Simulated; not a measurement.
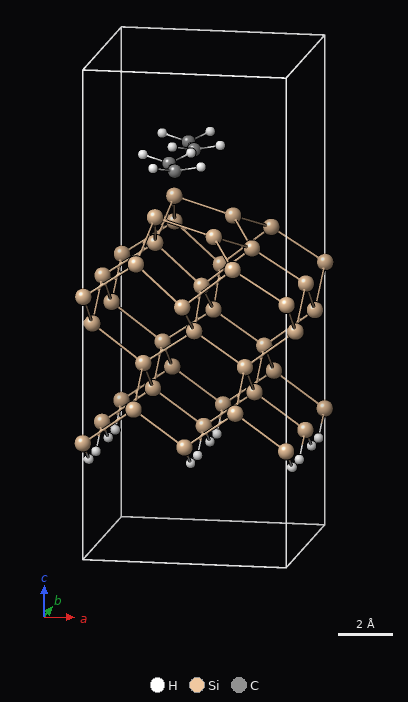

Fig. 1: The input geometry (ball-and-stick view of the 1 × 2 repeat of the cell, with the vacuum cut short, seen slightly off an axis). An atom can appear more than once, as a periodic image.

## Run report: CH₄Si₇, geometry relaxation (part 1 of 3)

The run: geometry relaxation of CH₄Si₇ (slab, 24 atoms in the cell). Method and program: DFT PBE+D3(BJ), scalar-relativistic, plane waves, PAW, no spin polarisation.

The structure derives from an entry of the Crystallography Open Database. The input holds or restrains some coordinates.

Log
```
Engine: dft, aarch64-unknown-linux-gnu
Pseudopotentials: kind: paw
Pseudopotential: H, paw, valence charge 1, recommended cutoff 420 eV (normal), H.paw
Pseudopotential: Si, paw, valence charge 4, recommended cutoff 420 eV (normal), Si.paw
Pseudopotential: C, paw, valence charge 4, recommended cutoff 420 eV (normal), C.paw
Functional definition: PBE
  parameter kappa = 0.804
  parameter beta = 0.06672455060314922
  exchange = pbe_x(kappa = kappa, mu = beta*pi^2/3)
  correlation = pbe_c(beta = beta)
Crystal: 24 atoms, lattice volume = 833.072 Å³
Basis set: ecut = 420 eV, 16311 PW (Γ), exchange–correlation on 108×54×384 points (8 copies of the dense FFT grid, shifted against one another)
Bands: 60, of which v1, the nominal top of the filled ones, is band 36 counted from 1 (35 counted from 0)
Symmetry: 1 space group operations
Space group: P1 (ITA 1), of the structure as read, at distance tolerance 9.4e-5 Å
k-points: 18 of 32 (time reversal used)
Non-local potential: H, projectors of the file, l = 0: 2, l = 1: 1
Non-local potential: Si, projectors of the file, l = 0: 2, l = 1: 2, l = 2: 2
Non-local potential: C, projectors of the file, l = 0: 2, l = 1: 2, l = 2: 1
PAW form: soft (Blöchl's): semilocal exchange-correlation on the pseudo side does not see the compensation charge
PAW one-centre angular grid: H, 110 points (default); XC on 64 Gauss nodes
PAW one-centre angular grid: Si, 110 points (default); XC on 64 Gauss nodes
PAW one-centre angular grid: C, 110 points (default); XC on 64 Gauss nodes
Initial density: superposition of atomic densities (neutral atoms: chi_scale 0, normalization atom), corrected by the library's trained network
Initial wavefunctions: pseudopotential atomic-orbital guess
Functional: x = pbe(κ = 0.804, μ = 0.2195149727645171), c = pbe(β = 0.06672455060314922)
SCF iter   1: F=—  HF=-9528.624575 eV  |F-HF|=—  |Δ(HF+E_count)|=         —  Δρ=3.21e-3  dr2=3.40e-1  ethr=1.77e-3  p=-0.070 e·Å  D=-1.52e-2 V/Å  ΔV_dip=0.43 eV  dr2_dipole=6.40e-4  V_vac-E_F(+/−)=4.26/3.83 eV  ⟨swp⟩=8.6  Hψ=6227  notcnv=0  defer=150
efield: sawtooth ramp at fractional position 0.9540 (placed from the atoms, in the widest stretch of the axis that holds none; the zero of the levels goes with the place), width 0.1000; the density the first Hamiltonian is built on has a dipole p = -0.070 e·Å; the dipole correction subtracts the counter field D = -1.52e-2 V/Å, which shifts the + side's vacuum level by +0.43 eV against the − side's; the planar-averaged density in the ramp window peaks in size at 2.6e-5 e/Å³
preconditioner: auto → LDOS  [metal: Δε(μ)=0.037 eV  Ē_g=8.842 eV  σ=0.050 eV  W_gap=0.38  n_scr=74 (ndim 8)  ℏωp=10.9 eV  f_vac=0.533  D(μ)=9.21/eV (n_scr^D=34)  β→1.0]
SCF iter   2: F=—  HF=-9528.621163 eV  |F-HF|=—  |Δ(HF+E_count)|=   3.41e-3  Δρ=1.95e-3  dr2=2.04e-1  ethr=4.72e-4  p=0.111 e·Å  D=2.42e-2 V/Å  ΔV_dip=-0.69 eV  dr2_dipole=2.98e-2  V_vac-E_F(+/−)=3.76/4.45 eV  ⟨swp⟩=3.3  Hψ=1928  notcnv=0  defer=308
SCF iter   3: F=—  HF=-9528.596488 eV  |F-HF|=—  |Δ(HF+E_count)|=   2.47e-2  Δρ=1.06e-3  dr2=5.96e-2  ethr=2.83e-4  p=0.019 e·Å  D=4.14e-3 V/Å  ΔV_dip=-0.12 eV  dr2_dipole=1.42e-3  V_vac-E_F(+/−)=3.77/3.88 eV  ⟨swp⟩=3.3  Hψ=1400  notcnv=0  defer=308
SCF iter   4: F=—  HF=-9528.589531 eV  |F-HF|=—  |Δ(HF+E_count)|=   6.96e-3  Δρ=6.07e-4  dr2=1.72e-2  ethr=8.28e-5  p=0.057 e·Å  D=1.25e-2 V/Å  ΔV_dip=-0.35 eV  dr2_dipole=4.24e-4  V_vac-E_F(+/−)=3.68/4.03 eV  ⟨swp⟩=1.7  Hψ=1203  notcnv=0  defer=306
SCF iter   5: F=—  HF=-9528.588162 eV  |F-HF|=—  |Δ(HF+E_count)|=   1.37e-3  Δρ=3.68e-4  dr2=5.43e-3  ethr=2.39e-5  p=0.074 e·Å  D=1.61e-2 V/Å  ΔV_dip=-0.46 eV  dr2_dipole=4.16e-4  V_vac-E_F(+/−)=3.59/4.05 eV  ⟨swp⟩=2.1  Hψ=1178  notcnv=0  defer=306
SCF iter   6: F=—  HF=-9528.587620 eV  |F-HF|=—  |Δ(HF+E_count)|=   5.43e-4  Δρ=2.39e-4  dr2=1.70e-3  ethr=7.54e-6  p=0.079 e·Å  D=1.71e-2 V/Å  ΔV_dip=-0.48 eV  dr2_dipole=9.61e-5  V_vac-E_F(+/−)=3.55/4.03 eV  ⟨swp⟩=2.5  Hψ=1200  notcnv=0  defer=306
SCF iter   7: F=—  HF=-9528.587437 eV  |F-HF|=—  |Δ(HF+E_count)|=   1.82e-4  Δρ=1.72e-4  dr2=5.81e-4  ethr=2.36e-6  p=0.079 e·Å  D=1.73e-2 V/Å  ΔV_dip=-0.49 eV  dr2_dipole=2.05e-5  V_vac-E_F(+/−)=3.54/4.03 eV  ⟨swp⟩=2.6  Hψ=1211  notcnv=0  defer=306
SCF iter   8: F=—  HF=-9528.587400 eV  |F-HF|=—  |Δ(HF+E_count)|=   3.72e-5  Δρ=1.17e-4  dr2=2.19e-4  ethr=8.07e-7  p=0.077 e·Å  D=1.67e-2 V/Å  ΔV_dip=-0.47 eV  dr2_dipole=2.04e-8  V_vac-E_F(+/−)=3.55/4.03 eV  ⟨swp⟩=1.8  Hψ=876  notcnv=0  defer=306
SCF iter   9: F=—  HF=-9528.587403 eV  |F-HF|=—  |Δ(HF+E_count)|=   3.34e-6  Δρ=6.60e-5  dr2=7.62e-5  ethr=3.04e-7  p=0.077 e·Å  D=1.66e-2 V/Å  ΔV_dip=-0.47 eV  dr2_dipole=4.75e-6  V_vac-E_F(+/−)=3.55/4.03 eV  ⟨swp⟩=2.6  Hψ=1305  notcnv=0  defer=306
SCF iter  10: F=—  HF=-9528.587411 eV  |F-HF|=—  |Δ(HF+E_count)|=   7.23e-6  Δρ=4.02e-5  dr2=3.54e-5  ethr=1.06e-7  p=0.076 e·Å  D=1.65e-2 V/Å  ΔV_dip=-0.47 eV  dr2_dipole=4.13e-6  V_vac-E_F(+/−)=3.56/4.02 eV  ⟨swp⟩=2.2  Hψ=1195  notcnv=0  defer=306
SCF iter  11: F=-9528.587399 eV  HF=-9528.587413 eV  |F-HF|=1.45e-5  |Δ(HF+E_count)|=   2.69e-6  Δρ=2.34e-5  dr2=1.87e-5  ethr=3.12e-8  p=0.076 e·Å  D=1.66e-2 V/Å  ΔV_dip=-0.47 eV  dr2_dipole=2.93e-6  V_vac-E_F(+/−)=3.55/4.02 eV  ⟨swp⟩=27.3  Hψ=12369  notcnv=0
WARN: dispersion: an atom stands within reach of a switch of its C6 between two reference coordination numbers of its element: through that C6 alone, e_disp changes by 0.025 eV or more while the distances to its neighbours run over a stretch of 0.05 Å that contains this geometry (sites counted from 0 in the run's list of atoms or, in a supercell that it derives, in that cell's: here a list of 24) — site 16 (Si): coordination number 3.493 (about 3.31 to 3.67 with every neighbour 0.05 Å farther or nearer), switch near 3.404 between the references 3.868 (weight 0.66) and 2.941 (weight 0.34), e_disp changing by some 0.03 eV; site 17 (Si): coordination number 3.421 (about 3.27 to 3.58 with every neighbour 0.05 Å farther or nearer), switch near 3.404 between the references 3.868 (weight 0.53) and 2.941 (weight 0.47), e_disp changing by some 0.03 eV; some 0.06 eV in sum. This is how the published method behaves, and the energy and the forces stay consistent. Where you compare this geometry's total energy with another's, compare their components.e_disp too, and, where the geometries are yours to choose, keep both on one side of the switch, which a site's coordination number tells: a relaxation that ends in reach of it can search the other side under relax.adjacent_minimum: search, except where no move that the cell, the constraints and the symmetry allow carries the atom there
SCF 1 converged in 11 iterations: F = -9528.587399 eV  dr2 = 1.87e-5
  Residual-converged pass: ⟨swp⟩=1.1  Hψ=1153  notcnv=0  max |occ|·‖R‖ = 7.0e-9 eV (tolerance 1.0e-8 eV)  dr2=1.87e-5  dr2_onsite=7.39e-8  max |Δocc| = 2.3e-10
  greatest PAW one-centre occupation: 0.680 electrons in one spin orbital (limit 2), on the C atom at site 19 (counted from 0), in its partial waves of l = 0
relax step   1: F+E_penalty+E_count = -9528.58739894 eV  Δ(F+E_penalty+E_count) = +0.000e0 eV  max|allowed force component| = 2.425e0 eV/Å  Δτ_max = 0.0000 Å  (11 SCF iters, dr2 threshold 2.25e-5 eV, accepted)
Initial density: handed on by an earlier stage of this run
Initial wavefunctions: those handed on with the density
iter 1 solved again at ethr=6.52e-4 eV; its pass at ethr=3.10e-3 eV (dr2=4.69e-1 eV) is discarded
SCF iter   1: F=—  HF=-9529.471458 eV  |F-HF|=—  |Δ(HF+E_count)|=         —  Δρ=9.61e-3  dr2=4.90e-1  ethr=6.52e-4  p=0.076 e·Å  D=1.66e-2 V/Å  ΔV_dip=-0.47 eV  dr2_dipole=2.59e-3  V_vac-E_F(+/−)=3.64/4.11 eV  ⟨swp⟩=1.8  Hψ=4278  notcnv=0  defer=307
efield: sawtooth ramp at fractional position 0.9540 (handed on by an earlier solve), width 0.1000; the density the first Hamiltonian is built on has a dipole p = 0.076 e·Å; the dipole correction subtracts the counter field D = 1.66e-2 V/Å, which shifts the + side's vacuum level by -0.47 eV against the − side's; the planar-averaged density in the ramp window peaks in size at 1.5e-6 e/Å³
preconditioner: auto → LDOS  [metal: Δε(μ)=0.040 eV  Ē_g=8.854 eV  σ=0.050 eV  W_gap=0.38  n_scr=74 (ndim 8)  ℏωp=10.9 eV  f_vac=0.536  D(μ)=3.76/eV (n_scr^D=14)  β→1.0]
SCF iter   2: F=—  HF=-9529.412860 eV  |F-HF|=—  |Δ(HF+E_count)|=   5.86e-2  Δρ=3.34e-3  dr2=1.46e-1  ethr=6.52e-4  p=0.098 e·Å  D=2.14e-2 V/Å  ΔV_dip=-0.61 eV  dr2_dipole=3.78e-3  V_vac-E_F(+/−)=3.52/4.13 eV  ⟨swp⟩=2.9  Hψ=1792  notcnv=0  defer=307
SCF iter   3: F=—  HF=-9529.371598 eV  |F-HF|=—  |Δ(HF+E_count)|=   4.13e-2  Δρ=8.96e-4  dr2=1.54e-2  ethr=2.03e-4  p=0.094 e·Å  D=2.03e-2 V/Å  ΔV_dip=-0.58 eV  dr2_dipole=1.25e-5  V_vac-E_F(+/−)=3.52/4.10 eV  ⟨swp⟩=2.5  Hψ=2019  notcnv=0  defer=313
SCF iter   4: F=—  HF=-9529.369676 eV  |F-HF|=—  |Δ(HF+E_count)|=   1.92e-3  Δρ=4.43e-4  dr2=5.16e-3  ethr=2.13e-5  p=0.098 e·Å  D=2.14e-2 V/Å  ΔV_dip=-0.61 eV  dr2_dipole=9.43e-5  V_vac-E_F(+/−)=3.48/4.08 eV  ⟨swp⟩=2.0  Hψ=1415  notcnv=0  defer=313
SCF iter   5: F=—  HF=-9529.369473 eV  |F-HF|=—  |Δ(HF+E_count)|=   2.03e-4  Δρ=3.01e-4  dr2=3.77e-3  ethr=7.17e-6  p=0.101 e·Å  D=2.20e-2 V/Å  ΔV_dip=-0.62 eV  dr2_dipole=2.98e-4  V_vac-E_F(+/−)=3.47/4.10 eV  ⟨swp⟩=2.1  Hψ=1198  notcnv=0  defer=313
SCF iter   6: F=—  HF=-9529.368950 eV  |F-HF|=—  |Δ(HF+E_count)|=   5.23e-4  Δρ=1.63e-4  dr2=9.91e-4  ethr=5.24e-6  p=0.097 e·Å  D=2.11e-2 V/Å  ΔV_dip=-0.60 eV  dr2_dipole=2.05e-6  V_vac-E_F(+/−)=3.46/4.06 eV  ⟨swp⟩=2.0  Hψ=1239  notcnv=0  defer=311
SCF iter   7: F=—  HF=-9529.368845 eV  |F-HF|=—  |Δ(HF+E_count)|=   1.05e-4  Δρ=7.88e-5  dr2=2.10e-4  ethr=1.38e-6  p=0.101 e·Å  D=2.20e-2 V/Å  ΔV_dip=-0.62 eV  dr2_dipole=7.28e-5  V_vac-E_F(+/−)=3.46/4.08 eV  ⟨swp⟩=1.9  Hψ=1074  notcnv=0  defer=311
SCF iter   8: F=-9529.368767 eV  HF=-9529.368825 eV  |F-HF|=5.82e-5  |Δ(HF+E_count)|=   1.97e-5  Δρ=3.98e-5  dr2=7.12e-5  ethr=1.39e-7  p=0.099 e·Å  D=2.15e-2 V/Å  ΔV_dip=-0.61 eV  dr2_dipole=5.51e-6  V_vac-E_F(+/−)=3.46/4.07 eV  ⟨swp⟩=24.7  Hψ=12413  notcnv=0
WARN: dispersion: an atom stands within reach of a switch of its C6 between two reference coordination numbers of its element: through that C6 alone, e_disp changes by 0.025 eV or more while the distances to its neighbours run over a stretch of 0.05 Å that contains this geometry (sites counted from 0 in the run's list of atoms or, in a supercell that it derives, in that cell's: here a list of 24) — site 16 (Si): coordination number 3.378 (about 3.21 to 3.55 with every neighbour 0.05 Å farther or nearer), switch near 3.404 between the references 2.941 (weight 0.55) and 3.868 (weight 0.45), e_disp changing by some 0.03 eV. This is how the published method behaves, and the energy and the forces stay consistent. Where you compare this geometry's total energy with another's, compare their components.e_disp too, and, where the geometries are yours to choose, keep both on one side of the switch, which a site's coordination number tells: a relaxation that ends in reach of it can search the other side under relax.adjacent_minimum: search, except where no move that the cell, the constraints and the symmetry allow carries the atom there
SCF 2 converged in 8 iterations: F = -9529.368767 eV  dr2 = 7.12e-5
  greatest PAW one-centre occupation: 0.686 electrons in one spin orbital (limit 2), on the C atom at site 18 (counted from 0), in its partial waves of l = 0
relax step   2: F+E_penalty+E_count = -9529.36876718 eV  Δ(F+E_penalty+E_count) = -7.814e-1 eV  max|allowed force component| = 8.315e-1 eV/Å  Δτ_max = 0.1936 Å  (8 SCF iters, dr2 threshold 1.00e-4 eV, accepted)
[... from here on the SCF iterations and repeated set-up lines of each step are left out, up to the last step ...]
SCF 3 converged in 7 iterations: F = -9529.635941 eV  dr2 = 2.41e-5
relax step   3: F+E_penalty+E_count = -9529.63594077 eV  Δ(F+E_penalty+E_count) = -2.672e-1 eV  max|allowed force component| = 9.860e-1 eV/Å  Δτ_max = 0.1948 Å  (7 SCF iters, dr2 threshold 4.32e-5 eV, accepted)
SCF 4 converged in 7 iterations: F = -9529.760529 eV  dr2 = 2.00e-5
relax step   4: F+E_penalty+E_count = -9529.76052904 eV  Δ(F+E_penalty+E_count) = -1.246e-1 eV  max|allowed force component| = 5.415e-1 eV/Å  Δτ_max = 0.1903 Å  (7 SCF iters, dr2 threshold 1.00e-4 eV, accepted)
SCF 5 converged in 7 iterations: F = -9529.830441 eV  dr2 = 3.54e-5
relax step   5: F+E_penalty+E_count = -9529.83044069 eV  Δ(F+E_penalty+E_count) = -6.991e-2 eV  max|allowed force component| = 4.251e-1 eV/Å  Δτ_max = 0.2000 Å  (7 SCF iters, dr2 threshold 8.84e-5 eV, accepted)
SCF 6 converged in 7 iterations: F = -9529.899212 eV  dr2 = 3.39e-5
relax step   6: F+E_penalty+E_count = -9529.89921160 eV  Δ(F+E_penalty+E_count) = -6.877e-2 eV  max|allowed force component| = 3.944e-1 eV/Å  Δτ_max = 0.1934 Å  (7 SCF iters, dr2 threshold 5.45e-5 eV, accepted)
SCF 7 converged in 7 iterations: F = -9530.019786 eV  dr2 = 4.91e-5
relax step   7: F+E_penalty+E_count = -9530.01978571 eV  Δ(F+E_penalty+E_count) = -1.206e-1 eV  max|allowed force component| = 1.132e0 eV/Å  Δτ_max = 0.1952 Å  (7 SCF iters, dr2 threshold 9.58e-5 eV, accepted)
SCF 8 converged in 7 iterations: F = -9530.238462 eV  dr2 = 3.13e-5
relax step   8: F+E_penalty+E_count = -9530.23846188 eV  Δ(F+E_penalty+E_count) = -2.187e-1 eV  max|allowed force component| = 1.520e0 eV/Å  Δτ_max = 0.1915 Å  (7 SCF iters, dr2 threshold 1.00e-4 eV, accepted)
SCF 9 converged in 7 iterations: F = -9530.430414 eV  dr2 = 1.23e-5
relax step   9: F+E_penalty+E_count = -9530.43041353 eV  Δ(F+E_penalty+E_count) = -1.920e-1 eV  max|allowed force component| = 1.294e0 eV/Å  Δτ_max = 0.1938 Å  (7 SCF iters, dr2 threshold 1.00e-4 eV, accepted)
SCF 10 converged in 7 iterations: F = -9530.453404 eV  dr2 = 1.40e-5
relax step  10: F+E_penalty+E_count = -9530.45340379 eV  Δ(F+E_penalty+E_count) = -2.299e-2 eV  max|allowed force component| = 1.899e0 eV/Å  Δτ_max = 0.1956 Å  (7 SCF iters, dr2 threshold 1.00e-4 eV, accepted)
SCF 11 converged in 7 iterations: F = -9530.624310 eV  dr2 = 2.89e-5
relax step  11: F+E_penalty+E_count = -9530.62430950 eV  Δ(F+E_penalty+E_count) = -1.709e-1 eV  max|allowed force component| = 4.804e-1 eV/Å  Δτ_max = 0.1947 Å  (7 SCF iters, dr2 threshold 1.00e-4 eV, accepted)
SCF 12 converged in 6 iterations: F = -9530.643552 eV  dr2 = 1.19e-5
relax step  12: F+E_penalty+E_count = -9530.64355215 eV  Δ(F+E_penalty+E_count) = -1.924e-2 eV  max|allowed force component| = 1.809e-1 eV/Å  Δτ_max = 0.1105 Å  (6 SCF iters, dr2 threshold 1.48e-5 eV, accepted)
SCF 13 converged in 7 iterations: F = -9530.654044 eV  dr2 = 4.49e-7
relax step  13: F+E_penalty+E_count = -9530.65404425 eV  Δ(F+E_penalty+E_count) = -1.049e-2 eV  max|allowed force component| = 1.436e-1 eV/Å  Δτ_max = 0.1005 Å  (7 SCF iters, dr2 threshold 2.10e-6 eV, accepted)
SCF 14 converged in 9 iterations: F = -9530.665510 eV  dr2 = 8.36e-8
relax step  14: F+E_penalty+E_count = -9530.66550961 eV  Δ(F+E_penalty+E_count) = -1.147e-2 eV  max|allowed force component| = 1.473e-1 eV/Å  Δτ_max = 0.1288 Å  (9 SCF iters, dr2 threshold 2.93e-6 eV, accepted)
SCF 15 converged in 7 iterations: F = -9530.690580 eV  dr2 = 2.23e-6
```

A run of the PBE+D3(BJ) relaxation behind this (24 atoms in its input) took 13 min (wall time) on 4 threads of Arm Neoverse V1, with a peak memory of 1.9 GiB. Command: `dft run input.yaml --threads 4 --pin off --max-ram 10240MiB --backend cpu --events-out ev --progress --plain --runs-dir out`. The host was shared with other jobs. The program was a development build.
